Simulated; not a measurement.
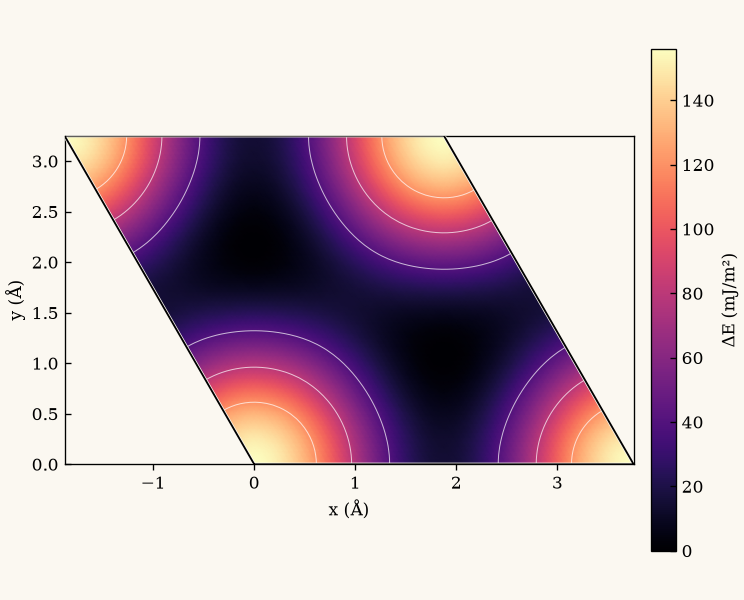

A bilayer of two ZrSe₂ sheets (1T type), the upper one turned by 180 degrees about the normal (6 atoms in the cell). 
- The upper layer of a bilayer is slid over the lower one; relaxed at each slide: nothing; the origin of the map has Se4 above Se3; the distance between the facing planes is held at 3.11 Å.
- Places are given modulo a cell vector. The map is drawn in real space over the plane of the slide.
- The scan uses a 6 × 6 grid; 7 points were computed and 29 follow by symmetry.
- All energies are given in mJ/m² relative to the lowest grid point.
- At a held distance the lowest stacking need not be the one that binds best once the distance relaxes.
- Computed with DFT PBE+D3(BJ), scalar-relativistic, plane waves, PAW. Settings: cutoff 420 eV, k-mesh 9×9×1, gaussian smearing 0.05 eV, no spin polarisation.

The picture shows a smooth colour map with a few white contour lines, the outline of one cell of the plane. Between grid points the surface is interpolated.

The lowest grid point is at (2/6, 4/6) of the cell vectors; the map holds 2 wells of about this depth. The highest grid point, (0/6, 0/6) of the cell vectors, lies 156 mJ/m² above the lowest. On the interpolated surface the easiest way out of the lowest well to a well of about the same depth near (4/6, 2/6) of the cell vectors passes a barrier of about 15 mJ/m². Facing atoms of the upper layer at the lowest point: Se above Se of a deeper plane, the Zr behind them above Se; at the highest: Se above Se, the Zr behind them above Zr.

The upper layer is now not turned; all else is set up alike.

Question: What does this change do to the map?

Answer: The lowest place stays at (2/6, 4/6) of the cell vectors. The span from the lowest to the highest grid point grows from 156 to 179 mJ/m². In the new map: facing atoms of the upper layer at the lowest point: Se above Se of a deeper plane, the Zr behind them above Zr; at the highest: Se above Se, the Zr behind them above Se.

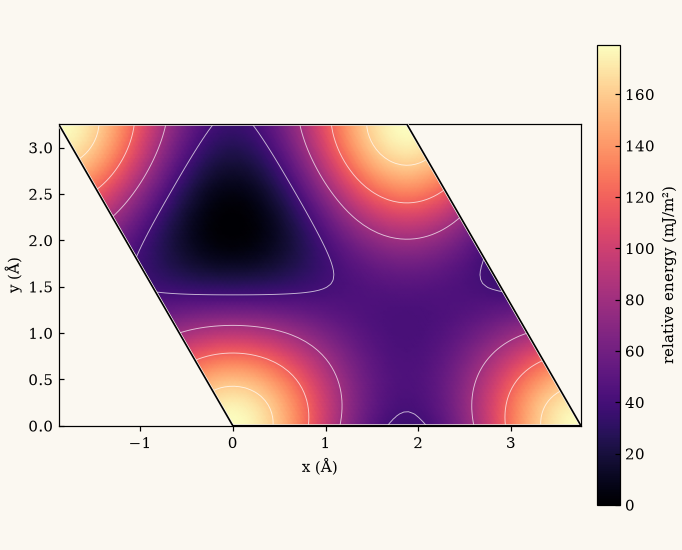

The map after the change, on a colour scale of its own. The picture shows a smooth colour map with a few white contour lines, the outline of one cell of the plane. Between grid points the surface is interpolated.

PAW datasets: the set soft_1.

Timing: of two timed runs behind this (inputs of 6 atoms), the shorter took 3.9 min of wall time and the longer 5 min, on 1 to 2 threads of Arm Neoverse V1 or Intel Xeon Platinum 8259CL (Skylake/Cascade Lake). Launch command of the longer: `dft run input.yaml --threads 1 --pin off --max-ram 3072MiB --backend cpu --events-out ev --progress --plain --runs-dir out`. The hosts were shared, and the program was a development build.
